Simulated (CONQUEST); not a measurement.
AlN: converge calculation

The run: converge calculation of AlN (P1, 4 atoms in the cell). Method and program: Kohn-Sham DFT of a periodic cell, PBE, PseudoDojo NC PBE, no spin polarisation (CONQUEST 1.3).

The structure derives from a Materials Project entry. It belongs to a series of runs on one base structure; here: multisite_range = 8.

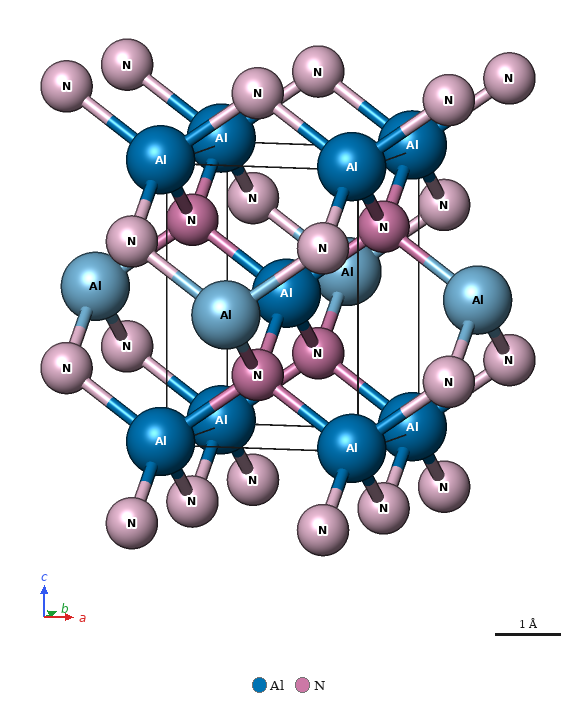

Figure 1. The input geometry (ball-and-stick view of the cell of the calculation, seen slightly off an axis; neighbours outside the cell are drawn fainter). Near neighbours in the crystal (not all of them lie inside the picture): Al has 4 N at 1.74 to 2.09 Å; N has 4 Al at 1.74 to 2.09 Å.

**Results in brief**

| quantity | value |
| --- | --- |
| outcome | converged |
| space group (tolerance 0.01 Å) | P1 (1) |
| electrons treated | 16 |
| free energy | −694.5520 eV |
| Fermi energy of the self-consistent step | −6.665 eV |
| gap on the k-point mesh | 2.93 eV |
| pressure | 13.84 GPa |
| largest force (length of the vector) | 3.269 eV/Å |
| hardware | 1 thread of INTEL XEON PLATINUM @ 2.30GHz (Emerald Rapids), 24 GiB of memory available, shared host |
| wall time | 48 s |
| peak memory | 0.78 GiB |

**Input**
```
IO.Title AlN
IO.Coordinates coords.dat
IO.FractionalAtomicCoords T
IO.Iprint 2
IO.Iprint_init 1
General.NumberOfSpecies 2
General.PseudopotentialType hamann
AtomMove.TypeOfRun static
AtomMove.FullStress T
Grid.GridCutoff 150
DM.SolutionMethod diagon
Diag.MPMesh T
Diag.GammaCentred T
Diag.MPMeshX 6
Diag.MPMeshY 6
Diag.MPMeshZ 5
Diag.kT 0.00183747
minE.SCTolerance 1e-6
Basis.MultisiteSF T
Multisite.LFD T
Multisite.Smear T
SC.MaxIters 100
IO.AtomChargeOutput T
%block ChemicalSpeciesLabel
1 26.980 Al
2 14.010 N
%endblock
%block Al
Atom.NumberOfSupports 4
Atom.MultisiteRange 8
Atom.LFDRange 8
%endblock
%block N
Atom.NumberOfSupports 4
Atom.MultisiteRange 8
Atom.LFDRange 8
%endblock
```

Launch command:
```bash
OMP_NUM_THREADS=1 Conquest
```

**Output**
```
Simulation cell dimensions:     5.8367 a0 x     5.8367 a0 x     8.2543 a0

      Atomic coordinates (a0)
         Atom         X         Y         Z  Species
            1    2.8086    2.6619    4.2581        1
            2    5.7270    5.5802    0.1310        1
            3    2.7245    0.1559    2.1336        2
            4    5.6429    3.0743    6.2608        2

         Monkhorst-Pack mesh:   6 x   6 x   5 gamma-centred
        This calculation includes non-local pseudopotentials,
         with a maximum core radius of      8.23709393

    Job title: AlN
    Job to be run: static calculation

    Ground state search:
      Support functions represented with PAO basis
      Multi-site SFs used with local filter diagonalisation
      Non-spin-polarised electrons
      Solving for the K matrix using diagonalisation
      Using Fermi-Dirac smearing

    Integration grid size:     36 x   36 x   48

    Integration grid spacing:  0.162 a0 x 0.162 a0 x 0.172 a0

    Number of species:  2
    --------------------------------------------------------
    |   #  mass (au)  Charge (e)  SF Rad (a0)  NSF  Label  |
    --------------------------------------------------------
    |   1     26.980       3.000       16.237    4  Al     |
    |   2     14.010       5.000       13.484    4  N      |
    --------------------------------------------------------

          PAOs are contracted to multi-site support functions
          SCF tolerance:                 0.00000100
          SCF iterations:               100

    The functional used will be GGA PBE96

           radial cut-off to be used is taken to be max PAO cut-off radius for this species:    8.237094

           greatest ang. mom. for making density from PAOs:  2

           radial cut-off to be used is taken to be max PAO cut-off radius for this species:    5.483972

           greatest ang. mom. for making density from PAOs:  2
    Minimum blocs/proc is      972. Maximum blocs/proc is      972
    set_atom_dens: In set_atomic_density, electrons :      16.000000000000
 matrix_size & matrix_size_padH =           16          16
    Init_SFcoeff: Time for making initial multi-site SF coeffficients:         233.96626400 ms

    Screened ion int: energy:     -16.789013796222 Ha

    new_SC_potl: Starting.  Tolerance:  0.10000E-05

    PulayMixSC: Starting Pulay mixing, A_up =  0.500 A_dn =  0.500
    PulayMixSC: Spin non-polarised calculation.
    Init_SFcoeff: Time for making initial multi-site SF coeffficients:         228.63906200 ms
          Harris-Foulkes Energy            :       -25.683157168165152 Ha
          (TS=0 as O(N) or entropic contribution is negligible)
          DFT Total Energy                 :       -25.271634596394559 Ha
          Total number of electrons        :        16.000000000000007
    PulayMixSC: Pulay iteration     1 residual:              0.18993E-01
    Init_SFcoeff: Time for making initial multi-site SF coeffficients:         232.21624900 ms
          Harris-Foulkes Energy            :       -25.541624053710208 Ha
          (TS=0 as O(N) or entropic contribution is negligible)
          DFT Total Energy                 :       -25.495813070040846 Ha
          Total number of electrons        :        16.000007662979641
    PulayMixSC: Pulay iteration     2 residual:              0.87171E-02
    Init_SFcoeff: Time for making initial multi-site SF coeffficients:         232.78004700 ms
          Harris-Foulkes Energy            :       -25.524465002307206 Ha
          (TS=0 as O(N) or entropic contribution is negligible)
          DFT Total Energy                 :       -25.524191427352012 Ha
          Total number of electrons        :        16.000008866253193
    PulayMixSC: Pulay iteration     3 residual:              0.23826E-02
    Init_SFcoeff: Time for making initial multi-site SF coeffficients:         237.47430200 ms
          Harris-Foulkes Energy            :       -25.524318625016168 Ha
          (TS=0 as O(N) or entropic contribution is negligible)
          DFT Total Energy                 :       -25.524313401912053 Ha
          Total number of electrons        :        16.000012714004388
    PulayMixSC: Pulay iteration     4 residual:              0.11443E-03
    Init_SFcoeff: Time for making initial multi-site SF coeffficients:         228.03002600 ms
          Harris-Foulkes Energy            :       -25.524314409489932 Ha
          (TS=0 as O(N) or entropic contribution is negligible)
          DFT Total Energy                 :       -25.524314512484846 Ha
          Total number of electrons        :        16.000012574319967
    PulayMixSC: Pulay iteration     5 residual:              0.33612E-04
    Init_SFcoeff: Time for making initial multi-site SF coeffficients:         232.78681700 ms
          Harris-Foulkes Energy            :       -25.524314401750200 Ha
          (TS=0 as O(N) or entropic contribution is negligible)
          DFT Total Energy                 :       -25.524314396745844 Ha
          Total number of electrons        :        16.000012659319037
    PulayMixSC: Pulay iteration     6 residual:              0.67173E-05
    Init_SFcoeff: Time for making initial multi-site SF coeffficients:         240.06821500 ms
          Harris-Foulkes Energy            :       -25.524314241870030 Ha
          (TS=0 as O(N) or entropic contribution is negligible)
          DFT Total Energy                 :       -25.524314241781049 Ha
          Total number of electrons        :        16.000012665528629
    PulayMixSC: Pulay iteration     7 residual:              0.50988E-06
    PulayMixSC: Reached SCF tolerance of  0.50988E-06 after      7 iterations
      | Number of electrons      =        16.000013
      |* band energy as 2Tr[K.H] =        -8.178330609346975 Ha
      |  screened ion-ion energy =       -16.789013796221770 Ha
      |  Ha correction           =        -1.290610571187528 Ha
      |  XC correction           =         0.733648945389586 Ha
      |* Harris-Foulkes energy   =       -25.524314241870030 Ha
      |* DFT total energy        =       -25.524314241781049 Ha
      |  estimated accuracy      =        -0.000000000088981 Ha

    force: Forces on atoms (Ha/a0)
    force:  Atom   X              Y              Z
    force:     1  -0.0126447168   0.0598012861   0.0174899064
    force:     2  -0.0126447168   0.0598012861   0.0174899064
    force:     3   0.0122519620  -0.0598668227  -0.0174427681
    force:     4   0.0122519620  -0.0598668227  -0.0174427681

    force: Maximum force :        0.05986682(Ha/a0) on atom         4 in y direction
    force: Force Residual:        0.06356248 Ha/a0
    force: Total stress:         -8.46150711    -1.93080002    -3.81977382 GPa
                            -1.92701326   -15.47842481   -16.56947210
                            -3.82028330   -16.55974336   -17.56549826
    force: Average pressure:     13.83514339 GPa

    force: Finished force
    get_E_and_F: Change in energy during last step of electronic optimisation:  0.15988E-06

    BIBLIOGRAPHY: Please consider citing the following references in the conquest.bib file

    CONQUEST:         Bowler2002pt, Miyazaki2004, Nakata2020
    Basis:            Bowler2019, Nakata2014, Nakata2015
    DM:               Bowler:2006xr
    Pseudopotentials: Hamann2013, Bowler2019
    XC functional:    Perdew1996
```

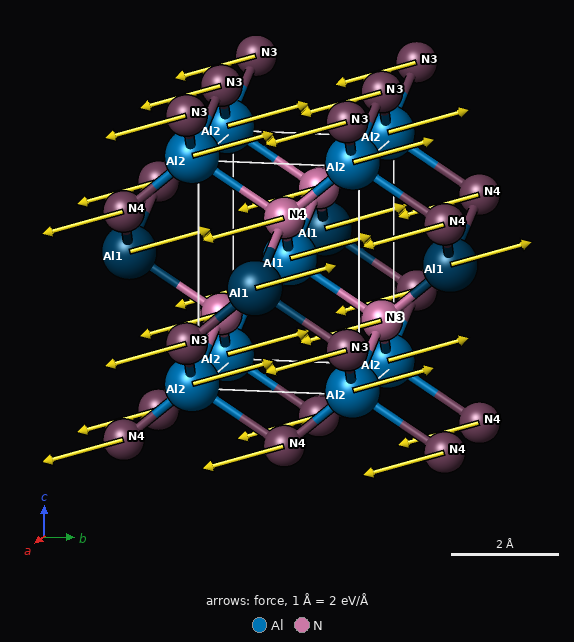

Figure 2. Forces on the atoms as yellow arrows (ball-and-stick view of the cell of the calculation, seen slightly off an axis; neighbours outside the cell are drawn fainter; atoms are numbered from 1 in the order of the input). The largest act on Al1, Al2 (3.27 eV/Å); N3, N4 (3.27 eV/Å). The geometry is not a stationary point of this energy.

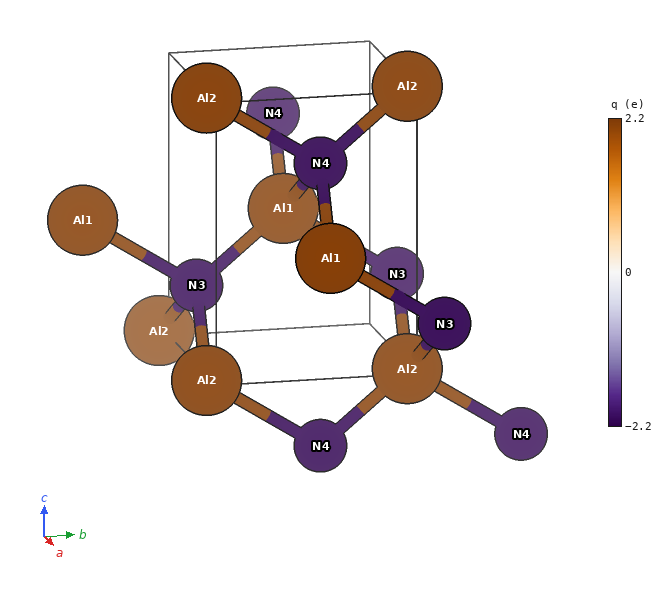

Figure 3. Mulliken charges, as the colour of each atom (ball-and-stick view of the cell of the calculation, seen slightly off an axis; bonded neighbours outside the cell are drawn too; atoms are numbered from 1 in the order of the input). By element: Al +2.12 and N −2.12 e.
